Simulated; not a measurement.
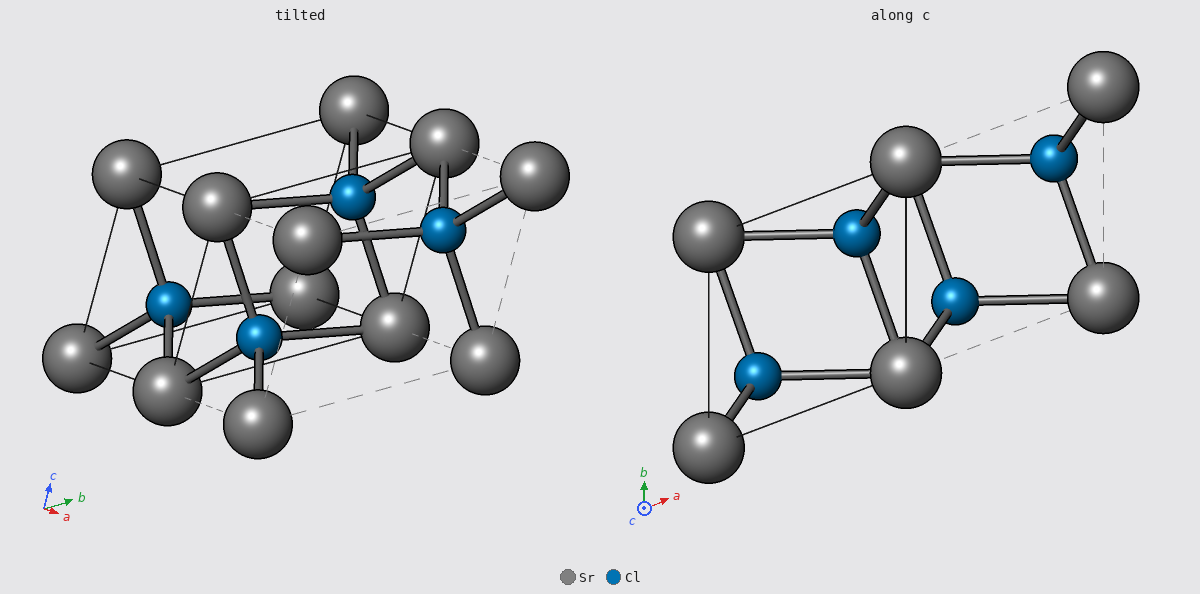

Ball-and-stick drawing of the structure, looking slightly off an axis and along the c axis. Solid lines give the simulation cell, repeated here 2×1×1 times.

The input:
```yaml
crystal:
  lattice:
    - [0.1811851347, 3.5784064102, 3.5784064102]
    - [3.5784064102, 0.1811851347, 3.5784064102]
    - [3.5784064102, 3.5784064102, 0.1811851347]
  atoms:
    - { symbol: Sr, position: [0.0, 0.0, 0.0] }
    - { symbol: Cl, position: [0.25, 0.25, 0.25] }
    - { symbol: Cl, position: [0.75, 0.75, 0.75] }
basis:
  ecutwfc: 420
kpoints:
  mp_grid: { grid: [6, 6, 6] }
hamiltonian:
  xc: pbe
scf:
  occupations: { method: gaussian, width: 0.05 }
output:
  forces: true
  stress: true
  eigenvalues: true
  write_density: true
  write_potential: true
  elf: true
  volumetric_format: npy
```
Run as:
```sh
dft run input.yaml --threads 1 --pin off --max-ram 2560MiB --backend cpu --events-out ev --progress --plain --runs-dir out
```

The calculation used an electronic-structure code, DFT PBE, scalar-relativistic, plane waves, PAW, with plane-wave cutoff 420 eV, Brillouin-zone sampling on a 6×6×6 mesh, Gaussian smearing of 0.05 eV, no spin polarisation.

**Classify it as metallic or gapped, with the value.**

An insulator at this level, with a gap of 5.36 eV on the k-mesh (the true edges may lie between mesh points, so the gap can be somewhat smaller).

**State the hydrostatic pressure.**

The computed pressure is 1.4 GPa (compressed: it would expand).

Starting structure: a structure as deposited in the Crystallography Open Database. The cell was then strained or its atoms displaced on purpose. It was the input of a calculation with the program.

A run of the PBE single point behind this (3 atoms in its input) needed 1.8 s of wall time on one thread of Intel Xeon 6975P-C (Granite Rapids), with a peak memory of 0.42 GiB. The host was shared, so the time is rough. The program was a development build.
